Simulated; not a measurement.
## Field-gradient calculation of CoSi47 (charge −2) (part 4 of 4)

Continued. System: CoSi47 (defect cell, 48 atoms in the cell, total charge −2). Method: DFT, PBE, plane waves, PAW, spin-polarised; cutoff 420 eV, 3×2×2 k-mesh, Fermi–Dirac smearing of 0.01 eV, collinear spins. The structure derives from an entry of the Crystallography Open Database.

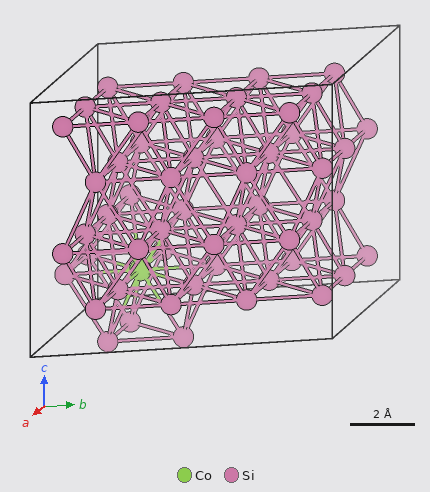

*The input geometry (ball-and-stick view of the cell of the calculation, seen slightly off an axis; bonded neighbours outside the cell are drawn too).*

## File rho_z.tsv
```
# z_ang	rho[e/angstrom^3]	rho_spin[e/angstrom^3]
# format = dft-planar-average/11
# lattice	7.332000000	0.000000000	0.000000000
# lattice	-4.888000000	8.466264347	0.000000000
# lattice	0.000000000	0.000000000	8.304000000
# sites	48
# site	27	-0.000000000	1.411044058	1.038000000
# site	14	-0.000000000	1.411044058	5.190000000
# site	14	-1.222000000	3.527610145	1.038000000
# site	14	-1.222000000	3.527610145	5.190000000
# site	14	-2.444000000	5.644176232	1.038000000
# site	14	-2.444000000	5.644176232	5.190000000
# site	14	-3.666000000	7.760742319	1.038000000
# site	14	-3.666000000	7.760742319	5.190000000
# site	14	2.444000000	1.411044058	1.038000000
# site	14	2.444000000	1.411044058	5.190000000
# site	14	1.222000000	3.527610145	1.038000000
# site	14	1.222000000	3.527610145	5.190000000
# site	14	-0.000000000	5.644176232	1.038000000
# site	14	-0.000000000	5.644176232	5.190000000
# site	14	-1.222000000	7.760742319	1.038000000
# site	14	-1.222000000	7.760742319	5.190000000
# site	14	4.888000000	1.411044058	1.038000000
# site	14	4.888000000	1.411044058	5.190000000
# site	14	3.666000000	3.527610145	1.038000000
# site	14	3.666000000	3.527610145	5.190000000
# site	14	2.444000000	5.644176232	1.038000000
# site	14	2.444000000	5.644176232	5.190000000
# site	14	1.222000000	7.760742319	1.038000000
# site	14	1.222000000	7.760742319	5.190000000
# site	14	1.222000000	0.705522029	3.114000000
# site	14	1.222000000	0.705522029	7.266000000
# site	14	0.000000000	2.822088115	3.114000000
# site	14	0.000000000	2.822088115	7.266000000
# site	14	-1.222000000	4.938654202	3.114000000
# site	14	-1.222000000	4.938654202	7.266000000
# site	14	-2.444000000	7.055220289	3.114000000
# site	14	-2.444000000	7.055220289	7.266000000
# site	14	3.666000000	0.705522029	3.114000000
# site	14	3.666000000	0.705522029	7.266000000
# site	14	2.444000000	2.822088115	3.114000000
# site	14	2.444000000	2.822088115	7.266000000
# site	14	1.222000000	4.938654202	3.114000000
# site	14	1.222000000	4.938654202	7.266000000
# site	14	0.000000000	7.055220289	3.114000000
# site	14	0.000000000	7.055220289	7.266000000
# site	14	6.110000000	0.705522029	3.114000000
# site	14	6.110000000	0.705522029	7.266000000
# site	14	4.888000000	2.822088115	3.114000000
# site	14	4.888000000	2.822088115	7.266000000
# site	14	3.666000000	4.938654202	3.114000000
# site	14	3.666000000	4.938654202	7.266000000
# site	14	2.444000000	7.055220289	3.114000000
# site	14	2.444000000	7.055220289	7.266000000
0.000000	3.457122e-1	1.230726e-7
0.138400	3.521946e-1	1.421572e-7
0.276800	3.701170e-1	1.731323e-7
0.415200	3.991141e-1	2.135784e-7
0.553600	4.442828e-1	2.643660e-7
0.692000	5.187358e-1	3.413960e-7
0.830400	6.229701e-1	4.686604e-7
0.968800	7.097713e-1	5.977194e-7
1.107200	7.097713e-1	5.977194e-7
1.245600	6.229701e-1	4.686604e-7
1.384000	5.187358e-1	3.413960e-7
1.522400	4.442828e-1	2.643660e-7
1.660800	3.991141e-1	2.135784e-7
1.799200	3.701170e-1	1.731323e-7
1.937600	3.521946e-1	1.421572e-7
2.076000	3.457122e-1	1.230726e-7
2.214400	3.502978e-1	1.156437e-7
2.352800	3.623643e-1	1.189231e-7
2.491200	3.753263e-1	1.295907e-7
2.629600	3.839922e-1	1.425110e-7
2.768000	3.876793e-1	1.521690e-7
2.906400	3.887621e-1	1.549936e-7
3.044800	3.892278e-1	1.491855e-7
3.183200	3.896577e-1	1.355119e-7
3.321600	3.900025e-1	1.153820e-7
3.460000	3.896078e-1	9.151772e-8
3.598400	3.863902e-1	6.745383e-8
3.736800	3.779514e-1	4.752206e-8
3.875200	3.649916e-1	3.541981e-8
4.013600	3.527647e-1	3.279345e-8
4.152000	3.476227e-1	3.892193e-8
4.290400	3.522580e-1	5.167354e-8
4.428800	3.640829e-1	6.978243e-8
4.567200	3.768424e-1	9.068463e-8
4.705600	3.853633e-1	1.119567e-7
4.844000	3.889727e-1	1.313010e-7
4.982400	3.899855e-1	1.465625e-7
5.120800	3.902659e-1	1.551361e-7
5.259200	3.902659e-1	1.551361e-7
5.397600	3.899855e-1	1.465625e-7
5.536000	3.889727e-1	1.313010e-7
5.674400	3.853633e-1	1.119567e-7
5.812800	3.768424e-1	9.068463e-8
5.951200	3.640829e-1	6.978243e-8
6.089600	3.522580e-1	5.167354e-8
6.228000	3.476227e-1	3.892193e-8
6.366400	3.527647e-1	3.279345e-8
6.504800	3.649916e-1	3.541981e-8
6.643200	3.779514e-1	4.752206e-8
6.781600	3.863902e-1	6.745383e-8
6.920000	3.896078e-1	9.151772e-8
7.058400	3.900025e-1	1.153820e-7
7.196800	3.896577e-1	1.355119e-7
7.335200	3.892278e-1	1.491855e-7
7.473600	3.887621e-1	1.549936e-7
7.612000	3.876793e-1	1.521690e-7
7.750400	3.839922e-1	1.425110e-7
7.888800	3.753263e-1	1.295907e-7
8.027200	3.623643e-1	1.189231e-7
8.165600	3.502978e-1	1.156437e-7
```

## Summary

```csv
quantity,value
outcome,converged
electrons treated,207
free energy,−34936.6946 eV
Fermi energy,15.568 eV
net moment of the cell,0.00 μB
integrated absolute moment,0.00 μB
pressure,44.11 GPa
field gradient V_zz (10²¹ V/m²),"Co 1.89, Si −0.76, Si −0.35, Si −0.30, Si 0.69, Si −0.68, Si −0.28, Si −0.37 (the first 8 of 48 sites)"
largest force (length of the vector),0.846 eV/Å
hardware,"4 threads of Arm Neoverse V1, 24 GiB of memory available, shared host"
wall time,83 s (CPU time 5.3 min)
peak memory,2.3 GiB
```

Settings noted for this run: scf.mixing.preconditioner = "kerker_dos". The program warns: starting moments were lost or changed.
